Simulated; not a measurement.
**What a change does: geometry relaxation on Al8Ga8HN16**

System: Al8Ga8HN16 (defect cell, 33 atoms in the cell, total charge −1).
Method of run A: DFT PBE, scalar-relativistic, plane waves, PAW, no spin polarisation.

The structure derives from a Materials Project entry. Text and figures count atoms from 1; the logs count them from 0 in places.

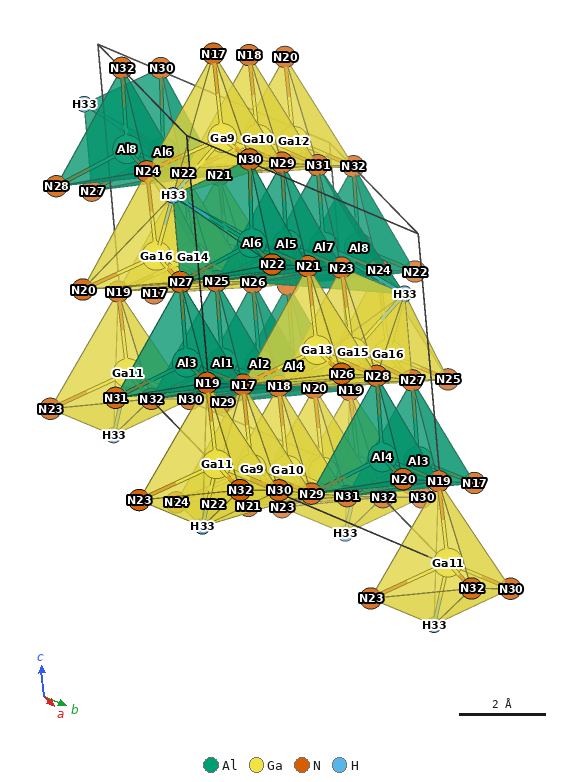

The structure as given in the input (polyhedral view of the cell of the calculation, seen slightly off an axis; polyhedra are completed across the faces of the cell; atoms are numbered from 1 in the order of the input). An atom can appear more than once, as a periodic image.

Input file, run A:
```yaml
crystal:
  lattice:
    - [0.0, -6.3365469518, 4.4631407588]
    - [0.0, 6.3365469518, 4.4631407588]
    - [-6.3365469518, 0.0, -4.4631407588]
  atoms:
    - { symbol: Al, position: [0.4997810341, 0.2500481921, 0.2501314731] }
    - { symbol: Al, position: [0.255081198, 0.5053686971, 0.255574046] }
    - { symbol: Al, position: [0.7496713507, -9.22065e-05, 0.2447169589] }
    - { symbol: Al, position: [0.9998211055, 0.7500652085, 0.2501452513] }
    - { symbol: Al, position: [0.7498211518, 0.4951492492, 0.7501470775] }
    - { symbol: Al, position: [0.9997964507, 0.2499365115, 0.7491465572] }
    - { symbol: Al, position: [0.4997886228, 0.7522119788, 0.7500315238] }
    - { symbol: Al, position: [0.2448636917, 0.0001193184, 0.7501250921] }
    - { symbol: Ga, position: [0.7481940802, 0.2507857985, -0.0022332089] }
    - { symbol: Ga, position: [0.4993874156, 0.5000068765, -0.0002033263] }
    - { symbol: Ga, position: [0.0007952437, 0.002326439, 0.0075392355] }
    - { symbol: Ga, position: [0.2497586075, 0.7496597733, -0.0002104175] }
    - { symbol: Ga, position: [9.94599e-05, 0.5000271072, 0.5005055165] }
    - { symbol: Ga, position: [0.2497621111, 0.2503676184, 0.50046551] }
    - { symbol: Ga, position: [0.7525082247, 0.7481599481, 0.5003942985] }
    - { symbol: Ga, position: [0.4965703442, -0.0014964669, 0.4971958496] }
    - { symbol: "N", position: [0.7440224323, 0.2448983712, 0.2494936852] }
    - { symbol: "N", position: [0.4952954583, 0.4949260144, 0.2508088008] }
    - { symbol: "N", position: [0.9946288083, 0.9942667143, 0.2494905509] }
    - { symbol: "N", position: [0.2446776217, 0.7455726487, 0.2507967781] }
    - { symbol: "N", position: [0.9943689682, 0.492907, 0.7501571611] }
    - { symbol: "N", position: [0.2426277562, 0.2446388617, 0.7501201404] }
    - { symbol: "N", position: [0.7418234243, 0.7349034194, 0.748455444] }
    - { symbol: "N", position: [0.4891663053, 0.9923820972, 0.7487130644] }
    - { symbol: "N", position: [0.5049779854, 0.2546849201, 0.4995550087] }
    - { symbol: "N", position: [0.2568959929, 0.507181786, 0.5020434481] }
    - { symbol: "N", position: [0.7547732797, 0.0029678856, 0.4908334471] }
    - { symbol: "N", position: [0.0044527206, 0.7552240467, 0.4995672312] }
    - { symbol: "N", position: [0.7555319741, 0.5052807616, 1.0007320292] }
    - { symbol: "N", position: [0.0128365381, 0.268000646, 1.0111118268] }
    - { symbol: "N", position: [0.505023292, 0.7552699198, 0.9982705733] }
    - { symbol: "N", position: [0.2550099912, 0.0058039158, 1.0006967287] }
    - { symbol: H, position: [0.7522231172, 0.0040922037, 0.7519282079] }
  host:
    lattice:
      - [3.1682734759, 0.0, 0.0]
      - [0.0, 3.1682734759, 0.0]
      - [0.0, 0.0, 4.4631407588]
    atoms:
      - { symbol: Al, position: [0.5, 0.5, 0.5] }
      - { symbol: Ga, position: [0.0, 0.0, 0.0] }
      - { symbol: "N", position: [0.5, 0.0, 0.7382749162] }
      - { symbol: "N", position: [0.0, 0.5, 0.2617250838] }
total_charge: -1
basis:
  ecutwfc: 420
  xc_grid: 2
kpoints:
  mp_grid: { grid: [2, 2, 2], shift: [0.5, 0.5, 0.5] }
hamiltonian:
  xc: pbe
scf:
  occupations: { method: gaussian, width: 0.01 }
output:
  forces: true
  stress: false
  eigenvalues: true
  charged_corrections:
    defect_position: [0.75, 0.0, 0.75]
    epsilon: [[9.6244, 0.0, 0.0], [0.0, 9.6244, 0.0], [0.0, 0.0, 9.6691]]
  write_density: true
  write_potential: true
  elf: true
  volumetric_format: npy
relax:
  adjacent_minimum: "off"
  f_tol: 0.025
  max_steps: 45
```

Command:
```bash
dft run input.yaml --threads 4 --pin off --max-ram 10240MiB --backend cpu --events-out ev --progress --plain --runs-dir out
```

Hardware: 4 threads of Intel Xeon @ 2.60GHz (Ice Lake), 24 GiB of memory available, shared host.

Output, shortened to warnings, some set-up lines, iterations and results (run A):
```
Basis set: ecut = 420 eV, 6979 PW (Γ), exchange–correlation on 108×108×108 points (8 copies of the dense FFT grid, shifted against one another)
Symmetry: 1 space group operations
k-points: 4 of 8 (time reversal used)
Initial density: superposition of atomic densities (neutral atoms scaled as one to the charged cell's electrons: chi_scale 0, normalization atom), corrected by the library's trained network
[...]
SCF iter   1: F=—  HF=-40738.664447 eV  |F-HF|=—  |Δ(HF+E_count)|=         —  Δρ=2.70e-2  dr2=3.82e0  ethr=1.77e-3  ⟨swp⟩=6.0  Hψ=2208  notcnv=0  defer=52
SCF iter   2: F=—  HF=-40737.658185 eV  |F-HF|=—  |Δ(HF+E_count)|=    1.01e0  Δρ=8.09e-3  dr2=3.43e-1  ethr=1.77e-3  ⟨swp⟩=3.2  Hψ=1009  notcnv=0  defer=116
SCF iter   3: F=—  HF=-40737.559342 eV  |F-HF|=—  |Δ(HF+E_count)|=   9.88e-2  Δρ=4.68e-3  dr2=7.82e-2  ethr=1.63e-4  ⟨swp⟩=2.8  Hψ=1011  notcnv=0  defer=116
SCF iter   4: F=—  HF=-40737.547865 eV  |F-HF|=—  |Δ(HF+E_count)|=   1.15e-2  Δρ=1.65e-3  dr2=8.64e-3  ethr=3.73e-5  ⟨swp⟩=2.0  Hψ=818  notcnv=0  defer=116
SCF iter   5: F=—  HF=-40737.547397 eV  |F-HF|=—  |Δ(HF+E_count)|=   4.68e-4  Δρ=5.88e-4  dr2=2.30e-3  ethr=4.11e-6  ⟨swp⟩=2.0  Hψ=869  notcnv=0  defer=116
[... 97 lines ...]
SCF iter   3: F=—  HF=-40740.818045 eV  |F-HF|=—  |Δ(HF+E_count)|=   9.35e-5  Δρ=4.65e-5  dr2=7.09e-6  ethr=1.58e-8  ⟨swp⟩=2.0  Hψ=631  notcnv=0  defer=116
SCF iter   4: F=—  HF=-40740.818044 eV  |F-HF|=—  |Δ(HF+E_count)|=   9.97e-7  Δρ=9.95e-6  dr2=3.36e-7  ethr=3.37e-9  ⟨swp⟩=2.0  Hψ=831  notcnv=0  defer=116
SCF iter   5: F=-40740.818043 eV  HF=-40740.818044 eV  |F-HF|=5.09e-8  |Δ(HF+E_count)|=   4.96e-9  Δρ=3.56e-6  dr2=3.71e-8  ethr=4.76e-11  ⟨swp⟩=14.5  Hψ=3718  notcnv=0
SCF 14 converged in 5 iterations: F = -40740.818043 eV  dr2 = 3.71e-8
relax step  14: F+E_penalty+E_count = -40740.81804349 eV  Δ(F+E_penalty+E_count) = -4.908e-4 eV  max|allowed force component| = 4.327e-3 eV/Å  Δτ_max = 0.0048 Å  (5 SCF …
SCF converged after 5 iterations
Free energy (F): -40740.818043 eV
Harris-Foulkes:  -40740.818044 eV  (|F-HF|=5.09e-8)
Internal energy: -40740.818043 eV  (E = F + TS)
E sigma→0 (E₀):  -40740.818043 eV
Fermi energy:    10.466925 eV
--- Per-component energies (eV) ---
  E_band       = -29.520550
  E_kinetic    = 3271.928284
  E_local      = -19866.341455  (includes V_loc(G=0)·N_el)
  E_nonlocal   = 4242.561040
  E_hartree    = 8983.959142
  E_xc         = -1861.018425
  E_vxc        = -1957.584135  (∫ρ·V_xc dr)
  E_paw        = -21725.700090  (= ΣΔE_a)
  E_vpaw       = -3688.006026  (= ΣTr[D̂ρ^β])
  E_aug_tail   = -0.000272  (compensation charges beyond the density's cutoff)
  E_ewald      = -13786.206266
  E_smearing   = -0.000000  (= −TS)
  E_closure    = 0.000000  (closes the sum)
  E_deformation_potential = -17.270411  (in the stress; not in F)
  Σ components = -40740.818043   (vs F -40740.818043, Δ=0.00e0)
--- Forces (eV/Å), atoms counted from 1 ---
  atom   1  Al     0.00007540    -0.00009836    -0.00045886
  atom   2  Al     0.00054069     0.00007570    -0.00033341
  atom   3  Al    -0.00044812     0.00007293    -0.00029817
  atom   4  Al     0.00002805    -0.00008635    -0.00039320
  atom   5  Al    -0.00000584     0.00153424    -0.00076448
  atom   6  Al    -0.00007413    -0.00079630     0.00063000
  atom   7  Al    -0.00000980    -0.00088996    -0.00049757
  atom   8  Al    -0.00006797     0.00035003     0.00095727
  atom   9  Ga    -0.00013341    -0.00024176     0.00048288
  atom  10  Ga     0.00021055    -0.00003271    -0.00102758
  atom  11  Ga     0.00000252    -0.00004004     0.00163396
  atom  12  Ga    -0.00022125     0.00052089     0.00060172
  atom  13  Ga     0.00018094     0.00040523     0.00054333
  atom  14  Ga    -0.00029286    -0.00003049    -0.00108661
  atom  15  Ga     0.00022511    -0.00003657     0.00162557
  atom  16  Ga     0.00013093    -0.00016020     0.00040388
  atom  17  N      0.00006402     0.00017776     0.00009585
  atom  18  N      0.00028782    -0.00020646    -0.00003031
  atom  19  N     -0.00039337    -0.00021638     0.00010940
  atom  20  N     -0.00005204     0.00020945     0.00007302
  atom  21  N     -0.00001405     0.00023420    -0.00009726
  atom  22  N      0.00011191    -0.00008985     0.00025017
  atom  23  N      0.00001208    -0.00045248    -0.00432666
  atom  24  N      0.00001660    -0.00051817    -0.00030737
  atom  25  N      0.00004669    -0.00048535     0.00001129
  atom  26  N     -0.00003473     0.00060728     0.00016685
  atom  27  N      0.00234092     0.00185117     0.00049367
  atom  28  N      0.00186183    -0.00196370    -0.00009735
  atom  29  N      0.00000099    -0.00049568     0.00004458
[...]
```

Run B used a changed input.

The two runs side by side:

```csv
quantity,run A,run B
outcome,converged,converged
free energy per atom (eV),−1234.5702,−1235.1893
gap on the mesh (eV),3.09,4.09
largest force (eV/Å),0.004,0.019
SCF iterations,79,70
irreducible k-points,4,4
wall time (shared host),81 s,73 s
```

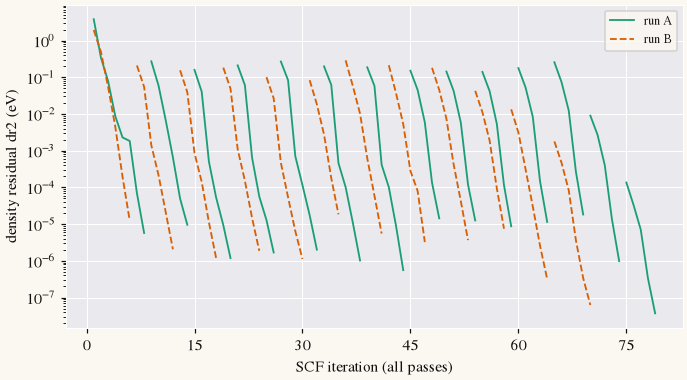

Convergence of the two runs: density residual dr2 against the SCF iteration. A break in a curve parts two SCF passes. Run A takes 79 iterations in all, and run B takes 70.

What was changed in the input?

The change (lines with − go, lines with + come):
```diff
-total_charge: -1
+total_charge: 1
```

The total energies belong to different systems, so their difference says nothing on which is more stable or more accurate. The gap on the mesh goes from 3.09 to 4.09 eV. A charged cell is computed with a uniform neutralising background, so its energy and pressure depend on the cell and aren't those of a real crystal. The SCF takes 70 iterations over all geometry steps against 79.

Output, shortened to warnings, some set-up lines, iterations and results (run B):
```
Basis set: ecut = 420 eV, 6979 PW (Γ), exchange–correlation on 108×108×108 points (8 copies of the dense FFT grid, shifted against one another)
Symmetry: 1 space group operations
k-points: 4 of 8 (time reversal used)
Initial density: superposition of atomic densities (neutral atoms scaled as one to the charged cell's electrons: chi_scale 0, normalization atom), corrected by the library's trained network
[...]
SCF iter   1: F=—  HF=-40759.589342 eV  |F-HF|=—  |Δ(HF+E_count)|=         —  Δρ=2.10e-2  dr2=1.94e0  ethr=1.77e-3  ⟨swp⟩=6.0  Hψ=2082  notcnv=0  defer=44
SCF iter   2: F=—  HF=-40759.068044 eV  |F-HF|=—  |Δ(HF+E_count)|=   5.21e-1  Δρ=9.14e-3  dr2=4.93e-1  ethr=9.34e-4  ⟨swp⟩=3.2  Hψ=988  notcnv=0  defer=112
SCF iter   3: F=—  HF=-40758.915731 eV  |F-HF|=—  |Δ(HF+E_count)|=   1.52e-1  Δρ=3.45e-3  dr2=5.42e-2  ethr=2.37e-4  ⟨swp⟩=3.0  Hψ=828  notcnv=0  defer=112
SCF iter   4: F=—  HF=-40758.887462 eV  |F-HF|=—  |Δ(HF+E_count)|=   2.83e-2  Δρ=1.33e-3  dr2=4.42e-3  ethr=2.60e-5  ⟨swp⟩=3.0  Hψ=1081  notcnv=0  defer=112
SCF iter   5: F=—  HF=-40758.887248 eV  |F-HF|=—  |Δ(HF+E_count)|=   2.13e-4  Δρ=1.77e-4  dr2=1.95e-4  ethr=2.13e-6  ⟨swp⟩=3.0  Hψ=872  notcnv=0  defer=112
[... 84 lines ...]
SCF iter   4: F=—  HF=-40761.246105 eV  |F-HF|=—  |Δ(HF+E_count)|=   1.69e-4  Δρ=3.71e-5  dr2=3.56e-6  ethr=3.97e-8  ⟨swp⟩=2.0  Hψ=848  notcnv=0  defer=116
SCF iter   5: F=—  HF=-40761.246105 eV  |F-HF|=—  |Δ(HF+E_count)|=   9.71e-8  Δρ=9.63e-6  dr2=3.40e-7  ethr=1.71e-9  ⟨swp⟩=2.0  Hψ=848  notcnv=0  defer=116
SCF iter   6: F=-40761.246105 eV  HF=-40761.246105 eV  |F-HF|=2.92e-8  |Δ(HF+E_count)|=   2.00e-8  Δρ=4.10e-6  dr2=6.24e-8  ethr=4.81e-11  ⟨swp⟩=16.0  Hψ=3921  notcnv=0
SCF 12 converged in 6 iterations: F = -40761.246105 eV  dr2 = 6.24e-8
relax step  12: F+E_penalty+E_count = -40761.24610489 eV  Δ(F+E_penalty+E_count) = -9.618e-4 eV  max|allowed force component| = 1.356e-2 eV/Å  Δτ_max = 0.0316 Å  (6 SCF …
SCF converged after 6 iterations
Free energy (F): -40761.246105 eV
Harris-Foulkes:  -40761.246105 eV  (|F-HF|=2.92e-8)
Internal energy: -40761.246105 eV  (E = F + TS)
E sigma→0 (E₀):  -40761.246105 eV
Fermi energy:    9.844464 eV
--- Per-component energies (eV) ---
  E_band       = -47.392927
  E_kinetic    = 3240.116696
  E_local      = -19929.810054  (includes V_loc(G=0)·N_el)
  E_nonlocal   = 4235.651175
  E_hartree    = 9010.733131
  E_xc         = -1840.344320
  E_vxc        = -1930.611143  (∫ρ·V_xc dr)
  E_paw        = -21722.485802  (= ΣΔE_a)
  E_vpaw       = -3684.199991  (= ΣTr[D̂ρ^β])
  E_aug_tail   = -0.000163  (compensation charges beyond the density's cutoff)
  E_ewald      = -13755.106768
  E_smearing   = -0.000000  (= −TS)
  E_closure    = -0.000000  (closes the sum)
  E_deformation_potential = 17.270411  (in the stress; not in F)
  Σ components = -40761.246105   (vs F -40761.246105, Δ=0.00e0)
--- Forces (eV/Å), atoms counted from 1 ---
  atom   1  Al     0.00065319    -0.00046647    -0.00008030
  atom   2  Al    -0.00012698     0.00013224     0.00029984
  atom   3  Al    -0.00309752    -0.00004753    -0.00428290
  atom   4  Al     0.00058310     0.00042787    -0.00000077
  atom   5  Al     0.00036347    -0.00040681     0.00007684
  atom   6  Al    -0.00295297    -0.00009538    -0.00558919
  atom   7  Al    -0.00486929     0.00000490     0.00763000
  atom   8  Al     0.00023953     0.00045488     0.00004836
  atom   9  Ga     0.01344181    -0.01006698     0.00665498
  atom  10  Ga    -0.00197750    -0.00046983    -0.00007863
  atom  11  Ga     0.01355969     0.01057341     0.00709234
  atom  12  Ga    -0.00226743     0.00071284     0.00005467
  atom  13  Ga     0.00028619     0.00200200     0.00047067
  atom  14  Ga     0.00036969    -0.00200616     0.00041511
  atom  15  Ga     0.00271009     0.00064906     0.00361327
  atom  16  Ga     0.00287575    -0.00077197     0.00360898
  atom  17  N      0.00011386    -0.00154668     0.00019255
  atom  18  N     -0.00060423     0.00031702     0.00014906
  atom  19  N      0.00010988     0.00163514     0.00016516
  atom  20  N     -0.00072904    -0.00028135     0.00038471
  atom  21  N     -0.00128922    -0.00121009    -0.00136657
  atom  22  N     -0.00127507     0.00117437    -0.00108084
  atom  23  N      0.00023568    -0.00050249    -0.00329836
  atom  24  N      0.00018257     0.00027841    -0.00319910
  atom  25  N      0.00045699     0.00015408     0.00228628
  atom  26  N      0.00021999    -0.00001509     0.00051786
  atom  27  N     -0.00360144     0.00007953    -0.00871784
  atom  28  N      0.00061368    -0.00023262     0.00228933
  atom  29  N      0.00059038     0.00335254     0.00164197
[...]
```

For both runs: The cell is charged and computed with a neutralising background, so its energy and pressure depend on the cell and aren't those of a real crystal.
